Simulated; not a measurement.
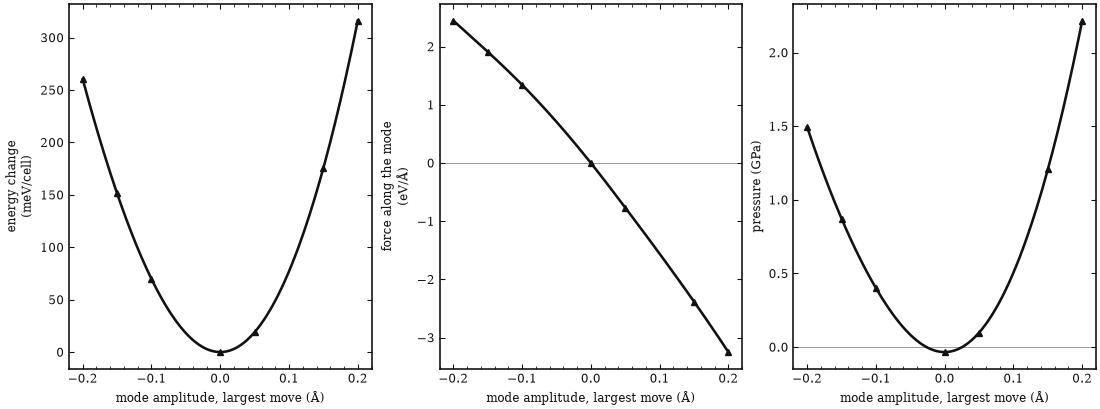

The picture above shows the energy change, force along the mode and pressure against mode amplitude for SiNi, space group P2_13 (No. 198).

The given structure:
```xyz
8
Lattice="4.4648 0.0000 0.0000 0.0000 4.4648 0.0000 0.0000 0.0000 4.4648" Properties=species:S:1:pos:R:3 pbc="T T T"
Si    3.7813    3.7813    3.7813
Si    2.9159    0.6835    1.5489
Si    1.5489    2.9159    0.6835
Si    0.6835    1.5489    2.9159
Ni    0.6640    0.6640    0.6640
Ni    1.5684    3.8008    2.8964
Ni    2.8964    1.5684    3.8008
Ni    3.8008    2.8964    1.5684
```

Displacement pattern for amplitude 1 (x, y, z for each atom, in the order of the cell):
```tsv
atom	x	y	z
Si1	-0.31	-0.15	0.46
Si2	0.31	0.15	0.46
Si3	-0.31	0.15	-0.46
Si4	0.31	-0.15	-0.46
Ni5	0.41	0.41	-0.82
Ni6	-0.41	-0.41	-0.82
Ni7	0.41	-0.41	0.82
Ni8	-0.41	0.41	0.82
```

Method: a normal mode of the cell frozen into a crystal at growing amplitude, by plane-wave density functional theory with PAW datasets, free energies less that of the undisturbed cell, pressure positive in compression; scalar-relativistic. Level: r2SCAN, no spin polarisation.

```tsv
setting	value
wave cutoff	500 eV
k mesh	10×10×10
occupations	Gaussian
smearing width	0.15 eV
k shift	(0, 0, 0) (mesh steps)
start	relaxed
```

Is the given structure stable along this path?

Answer. Yes: the energy rises on both sides of the starting structure, which is therefore a minimum along this path.

How does the force along the mode vary with mode amplitude?

Answer. It falls from 2.45 eV/Å at mode amplitude −0.20 Å to −3.25 eV/Å at 0.20 Å, and changes sign near 0.00 Å.

Limits of the calculation: no spin polarisation, a magnetic state may lie lower.

The computed values:

```json
{"mode amplitude, largest move (Å)": "-0.20", "energy change (meV/cell)": "260.3", "force along the mode (eV/Å)": "2.45", "pressure (GPa)": "1.494"}
{"mode amplitude, largest move (Å)": "-0.15", "energy change (meV/cell)": "151.3", "force along the mode (eV/Å)": "1.91", "pressure (GPa)": "0.873"}
{"mode amplitude, largest move (Å)": "-0.10", "energy change (meV/cell)": "69.7", "force along the mode (eV/Å)": "1.34", "pressure (GPa)": "0.401"}
{"mode amplitude, largest move (Å)": "0.00", "energy change (meV/cell)": "0.0", "force along the mode (eV/Å)": "0.00", "pressure (GPa)": "-0.034"}
{"mode amplitude, largest move (Å)": "0.05", "energy change (meV/cell)": "19.0", "force along the mode (eV/Å)": "-0.77", "pressure (GPa)": "0.098"}
{"mode amplitude, largest move (Å)": "0.15", "energy change (meV/cell)": "175.7", "force along the mode (eV/Å)": "-2.38", "pressure (GPa)": "1.206"}
{"mode amplitude, largest move (Å)": "0.20", "energy change (meV/cell)": "316.2", "force along the mode (eV/Å)": "-3.25", "pressure (GPa)": "2.217"}
```

Run times: 7 of the runs behind this (r2SCAN single point; inputs of 8 atoms) took 29 to 59 s of wall time each (median 52 s), on 2 threads of AMD EPYC 9R45 (Zen 5) or Intel Xeon 6975P-C (Granite Rapids). Launch command: `dft run input.yaml --threads 2 --pin off --max-ram 5120MiB --backend cpu --events-out ev --progress --plain --runs-dir out`. The hosts were shared, so the times are rough. The program was a development build.
